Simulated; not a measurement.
# Ba2NaReO6: one candidate structure

Aim: relax Ba2NaReO6 from this start, structure reported for this formula (Fm-3m, No. 225), and see where it ends.

Method: DFT PBEsol, scalar-relativistic, plane waves, PAW.

**1. The starting structure**

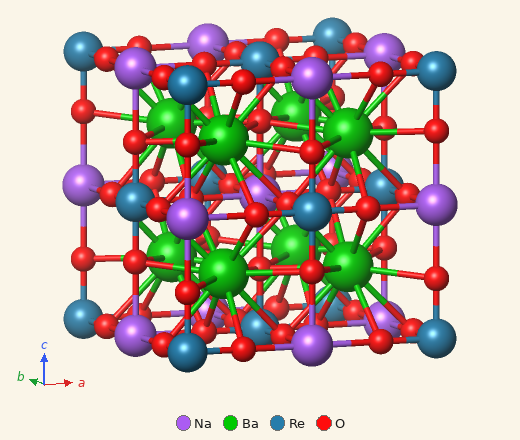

The starting structure, seen slightly off an axis (sodium purple, barium green, rhenium blue, oxygen red). Atoms on the faces are drawn again on the opposite ones. The cell drawn here is the conventional one.

Structure file:

```
CELL_PARAMETERS angstrom
0.00000 4.13900 4.13900
4.13900 0.00000 4.13900
4.13900 4.13900 0.00000
ATOMIC_POSITIONS crystal
Na 0.50000 0.50000 0.50000
Ba 0.25000 0.25000 0.25000
Ba 0.75000 0.75000 0.75000
Re 0.00000 0.00000 0.00000
O 0.77600 0.22400 0.22400
O 0.22400 0.77600 0.22400
O 0.22400 0.77600 0.77600
O 0.77600 0.22400 0.77600
O 0.22400 0.22400 0.77600
O 0.77600 0.77600 0.22400
```

**2. Probe: one point at the start**

File input.yaml:

```yaml
crystal:
  lattice:
    - [0.0, 4.139, 4.139]
    - [4.139, 0.0, 4.139]
    - [4.139, 4.139, 0.0]
  atoms:
    - { symbol: Na, position: [0.5, 0.5, 0.5] }
    - { symbol: Ba, position: [0.25, 0.25, 0.25] }
    - { symbol: Ba, position: [0.75, 0.75, 0.75] }
    - { symbol: Re, position: [0.0, 0.0, 0.0], spin: 1.0 }
    - { symbol: O, position: [0.776, 0.224, 0.224] }
    - { symbol: O, position: [0.224, 0.776, 0.224] }
    - { symbol: O, position: [0.224, 0.776, 0.776] }
    - { symbol: O, position: [0.776, 0.224, 0.776] }
    - { symbol: O, position: [0.224, 0.224, 0.776] }
    - { symbol: O, position: [0.776, 0.776, 0.224] }
basis:
  ecutwfc: 420
kpoints:
  mp_grid: { grid: [4, 4, 4] }
hamiltonian:
  xc: pbesol
scf:
  occupations: { method: gaussian, width: 0.1 }
  lower_state_search: "off"
output:
  forces: true
  stress: true
  eigenvalues: true
  populations: true
magnetization:
  spin_polarized: true
```

Command:

```sh
dft run input.yaml --threads 1 --pin off --max-ram 2560MiB --backend cpu --events-out ev --progress --plain --runs-dir out
```

Standard output, cut to the lines that bear on the results:

```text
[...]
SCF converged after 14 iterations
Magnetization: 0.0000 μB (40.0000 up, 40.0000 down)
Absolute magnetization: 0.0000 μB (∫|ρ↑−ρ↓|, with the PAW one-centre terms)
Spin contamination: 0.0000 ħ² per cell (⟨S²⟩ above its minimum at these occupations)
[...]
Free energy (F): -27311.902797 eV
[...]
E sigma→0 (E₀):  -27311.902797 eV
Fermi energy:    9.740908 eV
[...]
--- Forces (eV/Å), atoms counted from 1 ---
  atom   1  Na     0.00000000    -0.00000000     0.00000000
  atom   2  Ba     0.00000000     0.00000000     0.00000000
  atom   3  Ba    -0.00000000    -0.00000000     0.00000000
  atom   4  Re    -0.00000000    -0.00000000    -0.00000000
  atom   5  O      0.96534468     0.00000000    -0.00000000
  atom   6  O      0.00000000     0.96534468    -0.00000000
  atom   7  O     -0.96534468     0.00000000    -0.00000000
  atom   8  O      0.00000000    -0.96534468     0.00000000
[...]
--- Stress (GPa, compression-positive) ---
        2.020939      -0.000000      -0.000000
        0.000000       2.020939      -0.000000
       -0.000000      -0.000000       2.020939
  P = ⅓ Tr σ = 2.0209 GPa (20.209 kbar)
--- Band table (eV; the first three rows and the last of 16) ---
[...]
--- Löwdin populations: 10 sites ---
  site symbol       q [e]    m [muB]
     0     Na      8.3464    -0.0000
     1     Ba      8.2169    -0.0000
     2     Ba      8.2169    -0.0000
     3     Re     13.1562    -0.0000
     4      O      6.8763     0.0000
     5      O      6.8763     0.0000
     6      O      6.8763     0.0000
     7      O      6.8763     0.0000
     8      O      6.8763     0.0000
     9      O      6.8763     0.0000
  spilling = 0.010070 (of n_electrons = 80.000000)
```

It took 16 s on 1 thread of Arm Neoverse V1, shared host; peak memory 0.47 GiB.

Per atom:

| atom | Löwdin electrons |
| --- | --- |
| Na1 | 8.35 |
| Ba2 | 8.22 |
| Ba3 | 8.22 |
| Re4 | 13.16 |
| O5 | 6.88 |
| O6 | 6.88 |
| O7 | 6.88 |
| O8 | 6.88 |
| O9 | 6.88 |
| O10 | 6.88 |

The Löwdin counts miss 0.81 of the 80 electrons, which the atomic orbitals do not span, so they are no charges.

The probe gives pressure 2.0 GPa, largest force 0.97 eV/Å, gap on this mesh 2.14 eV. Stress or forces are large, so a loose relaxation on a coarse mesh comes first.

**3. Coarse relaxation**

Changes to input.yaml since step 2:

```diff
@@ -9,3 +9,3 @@
     - { symbol: Ba, position: [0.75, 0.75, 0.75] }
-    - { symbol: Re, position: [0.0, 0.0, 0.0], spin: 1.0 }
+    - { symbol: Re, position: [0.0, 0.0, 0.0] }
     - { symbol: O, position: [0.776, 0.224, 0.224] }
@@ -29,4 +29,6 @@
   eigenvalues: true
-  populations: true
-magnetization:
-  spin_polarized: true
+relax:
+  adjacent_minimum: "off"
+  f_tol: 0.04
+  max_steps: 70
+  cell: { stress_tol: 0.4 }
```

Command:

```sh
dft run input.yaml --threads 1 --pin off --max-ram 2560MiB --backend cpu --events-out ev --progress --plain --runs-dir out
```

Standard output:

```text
Warning: RAYON_NUM_THREADS=1 ignored (pool sized by the plan → 1); use --threads N
Engine: dft, aarch64-unknown-linux-gnu
Pseudopotentials: kind: paw
Pseudopotential: Na, paw, valence charge 9, recommended cutoff 420 eV (normal), Na.paw
Pseudopotential: Ba, paw, valence charge 10, recommended cutoff 420 eV (normal), Ba.paw
Pseudopotential: Re, paw, valence charge 15, recommended cutoff 420 eV (normal), Re.paw
Pseudopotential: O, paw, valence charge 6, recommended cutoff 420 eV (normal), O.paw
Functional definition: PBEsol
  exchange = pbesol_x
  correlation = pbesol_c
Crystal: 10 atoms, lattice volume = 141.813 Å³
Basis set: ecut = 420 eV, 2733 PW (Γ), exchange–correlation on 80×80×80 points (8 copies of the dense FFT grid, shifted against one another)
Bands: 50, of which v1, the nominal top of the filled ones, is band 40 counted from 1 (39 counted from 0)
Symmetry: 48 space group operations
Space group: Fm-3m (ITA 225), of the structure as read, at distance tolerance 5.2e-5 Å
k-points: 8 of 64
Non-local potential: Na, projectors of the file, l = 0: 3, l = 1: 2, l = 2: 1
Non-local potential: Ba, projectors of the file, l = 0: 3, l = 1: 2, l = 2: 2, l = 3: 2
Non-local potential: Re, projectors of the file, l = 0: 3, l = 1: 2, l = 2: 2, l = 3: 1
Non-local potential: O, projectors of the file, l = 0: 2, l = 1: 2, l = 2: 1
PAW form: soft (Blöchl's): semilocal exchange-correlation on the pseudo side does not see the compensation charge
PAW frozen core: Na, regenerated for the run's functional, and the local potential with it (the file was generated under x = pbe(κ = 0.804, μ = 0.2195149727645171), c = pbe(β = 0.06672455060314922))
PAW frozen core: Ba, regenerated for the run's functional, and the local potential with it (the file was generated under x = pbe(κ = 0.804, μ = 0.2195149727645171), c = pbe(β = 0.06672455060314922))
PAW frozen core: Re, regenerated for the run's functional, and the local potential with it (the file was generated under x = pbe(κ = 0.804, μ = 0.2195149727645171), c = pbe(β = 0.06672455060314922))
PAW frozen core: O, regenerated for the run's functional, and the local potential with it (the file was generated under x = pbe(κ = 0.804, μ = 0.2195149727645171), c = pbe(β = 0.06672455060314922))
PAW one-centre angular grid: Na, 110 points (default); XC on 64 Gauss nodes
PAW one-centre angular grid: Ba, 194 points (default); XC on 64 Gauss nodes
PAW one-centre angular grid: Re, 590 points (default); XC on 64 Gauss nodes
PAW one-centre angular grid: O, 110 points (default); XC on 64 Gauss nodes
Initial density: superposition of atomic densities (neutral atoms: chi_scale 0, normalization atom), corrected by the library's trained network
Initial wavefunctions: pseudopotential atomic-orbital guess
Functional: x = pbesol(κ = 0.804, μ = 0.12345679012345678), c = pbesol(β = 0.046)
SCF iter   1: F=—  HF=-27311.968615 eV  |F-HF|=—  |Δ(HF+E_count)|=         —  Δρ=1.46e-2  dr2=2.61e-1  ethr=1.77e-3  ⟨swp⟩=8.9  Hψ=1800  notcnv=0  defer=5
preconditioner: auto → Resta (q_TF=auto, 2.480 Å⁻¹)  ε∞=4.2  [insulator: Δε(μ)=1.950 eV  Ē_g=14.681 eV  σ=0.100 eV  W_gap=1.00  n_scr=26 (ndim 8)  ℏωp=26.1 eV  f_vac=0.000  D(μ)=0.00/eV (n_scr^D=0)  ε∞_Penn≈4.2]
SCF iter   2: F=—  HF=-27311.907017 eV  |F-HF|=—  |Δ(HF+E_count)|=   6.16e-2  Δρ=3.72e-3  dr2=2.24e-2  ethr=3.26e-4  ⟨swp⟩=2.0  Hψ=698  notcnv=0  defer=20
SCF iter   3: F=—  HF=-27311.902743 eV  |F-HF|=—  |Δ(HF+E_count)|=   4.27e-3  Δρ=9.40e-4  dr2=7.14e-4  ethr=2.80e-5  ⟨swp⟩=2.0  Hψ=623  notcnv=0  defer=20
SCF iter   4: F=—  HF=-27311.902803 eV  |F-HF|=—  |Δ(HF+E_count)|=   5.98e-5  Δρ=1.68e-4  dr2=4.65e-5  ethr=8.92e-7  ⟨swp⟩=2.1  Hψ=614  notcnv=0  defer=20
SCF iter   5: F=—  HF=-27311.902796 eV  |F-HF|=—  |Δ(HF+E_count)|=   7.15e-6  Δρ=4.11e-5  dr2=3.16e-6  ethr=5.82e-8  ⟨swp⟩=2.0  Hψ=682  notcnv=0  defer=20
SCF iter   6: F=—  HF=-27311.902798 eV  |F-HF|=—  |Δ(HF+E_count)|=   1.66e-6  Δρ=2.17e-5  dr2=5.12e-7  ethr=3.95e-9  ⟨swp⟩=2.0  Hψ=688  notcnv=0  defer=20
SCF iter   7: F=-27311.902797 eV  HF=-27311.902797 eV  |F-HF|=2.10e-9  |Δ(HF+E_count)|=   1.17e-7  Δρ=2.93e-6  dr2=9.07e-9  ethr=1.25e-10  ⟨swp⟩=11.9  Hψ=1986  notcnv=0
SCF 1 converged in 7 iterations: F = -27311.902797 eV  dr2 = 9.07e-9
relax step   1: F+E_penalty+E_count = -27311.90279740 eV  Δ(F+E_penalty+E_count) = +0.000e0 eV  max|allowed force component| = 9.653e-1 eV/Å  Δτ_max = 0.0000 Å  P = +2.021 GPa  Ω = 141.813 Å³  (7 SCF iters, dr2 threshold 1.00e-7 eV, accepted)
Crystal: 10 atoms, lattice volume = 140.537 Å³
Initial density: handed on by an earlier stage of this run
Initial wavefunctions: those handed on with the density
iter 1 solved again at ethr=1.59e-5 eV; its pass at ethr=3.10e-3 eV (dr2=1.27e-2 eV) is discarded
SCF iter   1: F=—  HF=-27311.980355 eV  |F-HF|=—  |Δ(HF+E_count)|=         —  Δρ=3.69e-3  dr2=1.32e-2  ethr=1.59e-5  ⟨swp⟩=1.8  Hψ=1601  notcnv=0
preconditioner: auto → Resta (q_TF=auto, 2.484 Å⁻¹)  ε∞=4.2  [insulator: Δε(μ)=1.998 eV  Ē_g=14.712 eV  σ=0.100 eV  W_gap=1.00  n_scr=26 (ndim 8)  ℏωp=26.2 eV  f_vac=0.000  D(μ)=0.00/eV (n_scr^D=0)  ε∞_Penn≈4.2]
SCF iter   2: F=—  HF=-27311.977238 eV  |F-HF|=—  |Δ(HF+E_count)|=   3.12e-3  Δρ=1.07e-3  dr2=8.74e-4  ethr=1.59e-5  ⟨swp⟩=2.0  Hψ=544  notcnv=0
SCF iter   3: F=—  HF=-27311.977232 eV  |F-HF|=—  |Δ(HF+E_count)|=   5.60e-6  Δρ=3.79e-4  dr2=8.37e-5  ethr=1.09e-6  ⟨swp⟩=2.0  Hψ=610  notcnv=0
SCF iter   4: F=—  HF=-27311.977231 eV  |F-HF|=—  |Δ(HF+E_count)|=   1.72e-6  Δρ=2.97e-5  dr2=1.01e-6  ethr=1.05e-7  ⟨swp⟩=2.8  Hψ=691  notcnv=0
iter 5 did not close the SCF: its close was put off for the readings that it lacked (scf_convergence_deferred on its scf_iter line)
SCF iter   5: F=-27311.977230 eV  HF=-27311.977231 eV  |F-HF|=4.16e-8  |Δ(HF+E_count)|=   8.06e-8  Δρ=1.09e-5  dr2=1.07e-7  ethr=1.27e-9  ⟨swp⟩=2.2  Hψ=652  notcnv=0
SCF iter   6: F=-27311.977230 eV  HF=-27311.977230 eV  |F-HF|=1.24e-10  |Δ(HF+E_count)|=   7.96e-9  Δρ=2.63e-6  dr2=9.07e-9  ethr=1.34e-10  ⟨swp⟩=7.1  Hψ=1858  notcnv=0
SCF 2 converged in 6 iterations: F = -27311.977230 eV  dr2 = 9.07e-9
relax step   2: F+E_penalty+E_count = -27311.97723050 eV  Δ(F+E_penalty+E_count) = -7.443e-2 eV  max|allowed force component| = 4.941e-2 eV/Å  Δτ_max = 0.0259 Å  P = -0.019 GPa  Ω = 140.537 Å³  energy of the carried Pulay correction = +4.445e-3 eV  (6 SCF iters, dr2 threshold 1.00e-6 eV, accepted)
Crystal: 10 atoms, lattice volume = 140.241 Å³
iter 1 solved again at ethr=8.86e-8 eV; its pass at ethr=3.10e-3 eV (dr2=7.09e-5 eV) is discarded
SCF iter   1: F=—  HF=-27311.978520 eV  |F-HF|=—  |Δ(HF+E_count)|=         —  Δρ=2.39e-4  dr2=7.79e-5  ethr=8.86e-8  ⟨swp⟩=2.0  Hψ=1694  notcnv=0
preconditioner: auto → Resta (q_TF=auto, 2.485 Å⁻¹)  ε∞=4.2  [insulator: Δε(μ)=2.023 eV  Ē_g=14.731 eV  σ=0.100 eV  W_gap=1.00  n_scr=26 (ndim 8)  ℏωp=26.2 eV  f_vac=0.000  D(μ)=0.00/eV (n_scr^D=0)  ε∞_Penn≈4.2]
SCF iter   2: F=—  HF=-27311.978583 eV  |F-HF|=—  |Δ(HF+E_count)|=   6.28e-5  Δρ=1.08e-4  dr2=1.92e-5  ethr=8.86e-8  ⟨swp⟩=2.2  Hψ=506  notcnv=0
SCF iter   3: F=—  HF=-27311.978579 eV  |F-HF|=—  |Δ(HF+E_count)|=   3.75e-6  Δρ=2.33e-5  dr2=1.05e-6  ethr=2.40e-8  ⟨swp⟩=2.4  Hψ=581  notcnv=0
iter 4 did not close the SCF: its close was put off for the readings that it lacked (scf_convergence_deferred on its scf_iter line)
SCF iter   4: F=-27311.978579 eV  HF=-27311.978579 eV  |F-HF|=2.78e-9  |Δ(HF+E_count)|=   2.00e-7  Δρ=5.11e-6  dr2=2.15e-8  ethr=1.31e-9  ⟨swp⟩=2.0  Hψ=625  notcnv=0
iter 5 did not close the SCF: its close was put off for the readings that it lacked (scf_convergence_deferred on its scf_iter line)
SCF iter   5: F=-27311.978579 eV  HF=-27311.978579 eV  |F-HF|=1.78e-10  |Δ(HF+E_count)|=   3.69e-9  Δρ=7.79e-7  dr2=6.97e-10  ethr=2.68e-11  ⟨swp⟩=2.0  Hψ=671  notcnv=0
SCF iter   6: F=-27311.978579 eV  HF=-27311.978579 eV  |F-HF|=1.09e-11  |Δ(HF+E_count)|=  3.20e-10  Δρ=1.05e-7  dr2=1.07e-11  ethr=1.00e-12  ⟨swp⟩=4.5  Hψ=1324  notcnv=0
the search or the solves at the SCF's close seem to have found levels that the self-consistency loop had missed (the run counts 1). By its estimate they hold under 1e-12 electrons; where the run keeps them, the occupations were computed again with them
SCF 3 converged in 6 iterations: F = -27311.978579 eV  dr2 = 1.07e-11
relax step   3: F+E_penalty+E_count = -27311.97857866 eV  Δ(F+E_penalty+E_count) = -1.348e-3 eV  max|allowed force component| = 3.300e-3 eV/Å  Δτ_max = 0.0021 Å  P = +0.044 GPa  Ω = 140.241 Å³  energy of the carried Pulay correction = +5.484e-3 eV  (6 SCF iters, dr2 threshold 1.53e-7 eV, accepted)
Initial wavefunctions: pseudopotential atomic-orbital guess (no wavefunctions were taken with the density)
iter 1 solved again at ethr=5.70e-7 eV; its pass at ethr=3.10e-3 eV (dr2=4.56e-4 eV) is discarded
SCF iter   1: F=—  HF=-27311.972000 eV  |F-HF|=—  |Δ(HF+E_count)|=         —  Δρ=1.09e-4  dr2=2.43e-6  ethr=5.70e-7  ⟨swp⟩=3.2  Hψ=2819  notcnv=0
preconditioner: auto → Resta (q_TF=auto, 2.485 Å⁻¹)  ε∞=4.2  [insulator: Δε(μ)=2.022 eV  Ē_g=14.731 eV  σ=0.100 eV  W_gap=1.00  n_scr=26 (ndim 8)  ℏωp=26.2 eV  f_vac=0.000  D(μ)=0.00/eV (n_scr^D=0)  ε∞_Penn≈4.2]
SCF iter   2: F=—  HF=-27311.972083 eV  |F-HF|=—  |Δ(HF+E_count)|=   8.30e-5  Δρ=5.14e-5  dr2=4.64e-7  ethr=3.04e-9  ⟨swp⟩=2.6  Hψ=725  notcnv=0
SCF iter   3: F=—  HF=-27311.972084 eV  |F-HF|=—  |Δ(HF+E_count)|=   7.96e-7  Δρ=1.00e-5  dr2=2.17e-8  ethr=5.80e-10  ⟨swp⟩=2.4  Hψ=720  notcnv=0
iter 4 did not close the SCF: its close was put off for the readings that it lacked (scf_convergence_deferred on its scf_iter line)
SCF iter   4: F=-27311.972084 eV  HF=-27311.972084 eV  |F-HF|=2.26e-10  |Δ(HF+E_count)|=   3.40e-8  Δρ=7.23e-7  dr2=3.09e-10  ethr=2.72e-11  ⟨swp⟩=2.0  Hψ=715  notcnv=0
iter 5 did not close the SCF: its close was put off for the readings that it lacked (scf_convergence_deferred on its scf_iter line)
SCF iter   5: F=-27311.972084 eV  HF=-27311.972084 eV  |F-HF|=1.46e-11  |Δ(HF+E_count)|=  1.06e-10  Δρ=1.98e-7  dr2=4.11e-11  ethr=1.00e-12  ⟨swp⟩=2.6  Hψ=483  notcnv=0
SCF iter   6: F=-27311.972084 eV  HF=-27311.972084 eV  |F-HF|=0.00e0  |Δ(HF+E_count)|=  3.27e-11  Δρ=2.89e-8  dr2=1.42e-12  ethr=1.00e-12  ⟨swp⟩=3.5  Hψ=962  notcnv=0
SCF 4 converged in 6 iterations: F = -27311.972084 eV  dr2 = 1.42e-12
relax step   4: F+E_penalty+E_count = -27311.97208355 eV  Δ(F+E_penalty+E_count) = +6.495e-3 eV  max|allowed force component| = 3.375e-3 eV/Å  Δτ_max = 0.0000 Å  P = -0.020 GPa  Ω = 140.241 Å³  stress off target by 1.97e-2 GPa  SCF on the basis re-selected at this cell (its energy is not comparable with the rows above)  (6 SCF iters)
basis re-selected at this cell: Δ(F+E_penalty+E_count) = +6.495e-3 eV, ΔP = -0.063 GPa vs the last step (what re-selecting the basis moved, of the pressure what is left beyond the Pulay correction that the steps carried, after the strain that the cell walked since its last selection, with what the two solves' SCF thresholds leave and, on support functions, any second-order correction that the steps lacked; it is no measure of the basis error at this ecutwfc). This SCF's stress stands 1.97e-2 GPa from its target on what of the cell is left free (relax.cell.stress_tol is 4.00e-1 GPa) and its largest allowed force component is 3.37e-3 eV/Å (relax.f_tol is 4.00e-2 eV/Å): within both
SCF converged after 6 iterations
Free energy (F): -27311.972084 eV
Harris-Foulkes:  -27311.972084 eV  (|F-HF|=0.00e0)
Internal energy: -27311.972084 eV  (E = F + TS)
E sigma→0 (E₀):  -27311.972084 eV
Fermi energy:    9.775858 eV
--- Per-component energies (eV) ---
  E_band       = -438.445575
  E_kinetic    = 2049.126413
  E_local      = -5407.783305  (includes V_loc(G=0)·N_el)
  E_nonlocal   = 567.290959
  E_hartree    = 2005.534919
  E_xc         = -1214.060782
  E_vxc        = -1190.164474  (∫ρ·V_xc dr)
  E_paw        = -19975.581306  (= ΣΔE_a)
  E_vpaw       = -467.999378  (= ΣTr[D̂ρ^β])
  E_aug_tail   = 0.014423  (compensation charges beyond the density's cutoff)
  E_ewald      = -5337.315954
  E_core_change = 0.802549  (= ΣΔE_core)
  E_smearing   = -0.000000  (= −TS)
  E_closure    = -0.000000  (closes the sum)
  Σ components = -27311.972084   (vs F -27311.972084, Δ=0.00e0)
--- Forces (eV/Å), atoms counted from 1 ---
  atom   1  Na     0.00000000    -0.00000000     0.00000000
  atom   2  Ba    -0.00000000     0.00000000     0.00000000
  atom   3  Ba     0.00000000    -0.00000000    -0.00000000
  atom   4  Re     0.00000000    -0.00000000     0.00000000
  atom   5  O      0.00337470     0.00000000     0.00000000
  atom   6  O      0.00000000     0.00337470     0.00000000
  atom   7  O     -0.00337470    -0.00000000    -0.00000000
  atom   8  O     -0.00000000    -0.00337470    -0.00000000
  atom   9  O      0.00000000     0.00000000     0.00337470
  atom  10  O     -0.00000000    -0.00000000    -0.00337470
  max |Σ_I F_I| component: 1.76e-17 eV/Å
--- Stress (GPa, compression-positive) ---
       -0.019718       0.000000      -0.000000
       -0.000000      -0.019718       0.000000
       -0.000000       0.000000      -0.019718
  P = ⅓ Tr σ = -0.0197 GPa (-0.197 kbar)
--- Band table (eV; the first three rows and the last of 8) ---
  k-point 0: bands = ["-72.4157", "-39.1531", "-34.2729", "-34.2729", "-34.2729", "-16.3881", "-16.2187", "-11.3238", "-11.3238", "-11.3238", "-8.5403", "-7.8524", "-7.8524", "-7.0432", "-7.0432", "-7.0432", "-2.0710", "-2.0710", "-2.0710", "-1.4924", "-1.4924", "-1.4924", "4.2575", "4.3470", "4.3470", "4.6629", "4.6629", "4.6629", "6.6014", "6.6014", "6.6014", "7.6162", "7.6162", "7.6162", "8.3866", "8.3866", "8.3866", "8.7647", "8.7647", "8.7647", "11.3975", "11.3975", "11.3975", "13.5632", "13.5632", "15.1128", "15.2471", "15.2471", "15.2471", "16.6414"]
  k-point 1: bands = ["-72.4157", "-39.1531", "-34.2730", "-34.2729", "-34.2729", "-16.3580", "-16.2390", "-11.3282", "-11.3261", "-11.3261", "-8.5556", "-7.8565", "-7.8565", "-7.1937", "-7.0580", "-7.0580", "-1.9264", "-1.9264", "-1.7166", "-1.5069", "-1.5069", "-1.3502", "4.2516", "4.2654", "4.2654", "4.5364", "4.5364", "4.6291", "6.1761", "6.7456", "6.7456", "7.3801", "7.3801", "7.7158", "7.8102", "8.2634", "8.2634", "8.5921", "8.5921", "8.6408", "11.3602", "11.4757", "11.4757", "14.2679", "14.2679", "15.6026", "15.6648", "15.6648", "15.8934", "16.8288"]
  k-point 2: bands = ["-72.4157", "-39.1531", "-34.2731", "-34.2730", "-34.2730", "-16.2957", "-16.2914", "-11.3331", "-11.3284", "-11.3284", "-8.5641", "-7.8605", "-7.8605", "-7.3416", "-7.0725", "-7.0725", "-1.7178", "-1.7178", "-1.5815", "-1.5815", "-1.2777", "-1.2545", "3.8441", "4.1704", "4.1704", "4.4155", "4.4155", "5.1074", "5.7525", "6.8744", "6.8744", "7.1419", "7.2108", "7.2108", "7.8511", "8.2449", "8.2449", "8.3232", "8.3232", "8.4806", "11.3510", "11.5185", "11.5185", "15.5753", "15.5753", "15.6878", "15.6878", "16.0644", "16.2945", "16.6579"]
  k-point 7: bands = ["-72.4157", "-39.1531", "-34.2730", "-34.2730", "-34.2730", "-16.2896", "-16.2896", "-11.3323", "-11.3234", "-11.3234", "-8.6400", "-8.0329", "-7.8454", "-7.1983", "-7.0887", "-7.0887", "-1.4952", "-1.4952", "-1.4801", "-1.4500", "-1.3583", "-1.2967", "3.7830", "3.9686", "3.9686", "4.2332", "4.2634", "5.1943", "6.4282", "6.4282", "6.4758", "7.3265", "7.3265", "7.5301", "7.6984", "7.6984", "7.9608", "8.0120", "8.4351", "8.4351", "11.3339", "11.3339", "11.8698", "15.6749", "15.8108", "15.8108", "16.2307", "16.6977", "16.7067", "16.7067"]
--- Relaxed structure (3 steps of the walk, 3 accepted, 1 SCFs on fresh bases) ---
  F+E_penalty+E_count = -27311.97208355 eV   max|allowed force component| = 3.375e-3 eV/Å   (the final SCF, on the basis selected at the relaxed cell)
  cell:  # Å, volume = 140.2410 Å³
    - [2.1382117680737565e-50, 4.123648379243506, 4.123648379243506]
    - [4.123648379243506, 1.4600057095722435e-34, 4.123648379243506]
    - [4.123648379243506, 4.123648379243506, -4.5075880276360277e-35]
  atoms:
    - { symbol: Na, position: [0.5, 0.5, 0.5] }
    - { symbol: Ba, position: [0.25, 0.25, 0.25] }
    - { symbol: Ba, position: [0.75, 0.75, 0.75] }
    - { symbol: Re, position: [1.309739275773742e-19, -8.906227075261433e-20, -6.810644234023482e-20] }
    - { symbol: O, position: [0.7726176442069057, 0.2273823557930943, 0.2273823557930943] }
    - { symbol: O, position: [0.2273823557930943, 0.7726176442069057, 0.2273823557930943] }
    - { symbol: O, position: [0.22738235579309418, 0.7726176442069058, 0.7726176442069059] }
    - { symbol: O, position: [0.7726176442069058, 0.22738235579309418, 0.7726176442069059] }
    - { symbol: O, position: [0.22738235579309432, 0.22738235579309432, 0.7726176442069057] }
    - { symbol: O, position: [0.7726176442069058, 0.7726176442069058, 0.22738235579309418] }
```

Run time: 20 s. Hardware: 1 thread of Arm Neoverse V1, shared host; peak memory 0.44 GiB.

Relaxation path:

| step | E - E(step 1) (eV/cell) | largest force component (eV/Å) | pressure (GPa) | volume (Å³) |
| --- | --- | --- | --- | --- |
| 1 | 0.0000 | 0.9653 | 2.02 | 141.81 |
| 2 | -0.0744 | 0.0494 | -0.02 | 140.54 |
| 3 | -0.0758 | 0.0033 | 0.04 | 140.24 |
| 4 | -0.0693 | 0.0034 | -0.02 | 140.24 |

Step 1 is the start. Step 4 repeats the geometry before it on a plane-wave basis chosen anew for that cell, so its energy need not be comparable with the rows above.

Lengths and angles in the start's conventional setting:

|  | before | after | change |
| --- | --- | --- | --- |
| a (Å) | 8.278 | 8.247 | -0.4 % |
| b (Å) | 8.278 | 8.247 | -0.4 % |
| c (Å) | 8.278 | 8.247 | -0.4 % |
| volume (Å³/atom) | 14.18 | 14.02 | -1.1 % |
| shortest distance (Å) | 1.854 | 1.875 | +1.1 % |
| space group (0.01 Å) | Fm-3m | Fm-3m | same |

The run keeps the 48 symmetry operations of the start, so it could not have lowered the symmetry.

[end of part 1 of 2]
